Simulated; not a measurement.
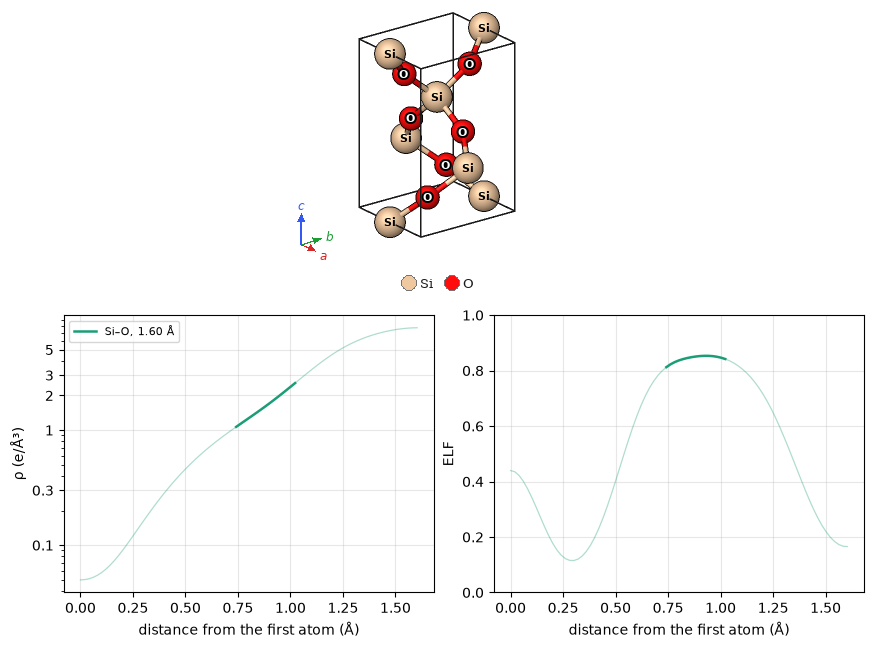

SiO₂. Valence electron density and ELF along straight lines between neighbouring atoms. Thin, pale parts lie inside the atomic spheres. The structure is drawn too.

Space group P6₄22; a cell that goes back to a database of computed crystals (as listed there, or changed since), not necessarily the ambient phase.

Method: Kohn-Sham DFT of a periodic cell, LDA, built-in PAW.

The density is the valence pseudo-density of a PAW calculation; it isn't the true density close to the nuclei.

What kind of bonding do the profiles show?

Si–O (1.60 Å): ρ is about 1.3 e/Å³ halfway; the ELF peaks at about 0.85 between the atoms (a short, strongly polar bond).

Cost: the LDA cell relaxation behind this (9 atoms in its input) took 21 s of wall time on 4 threads of Arm Neoverse V1, with a peak memory of 0.42 GiB. The host was shared with other jobs. The program was a development build.
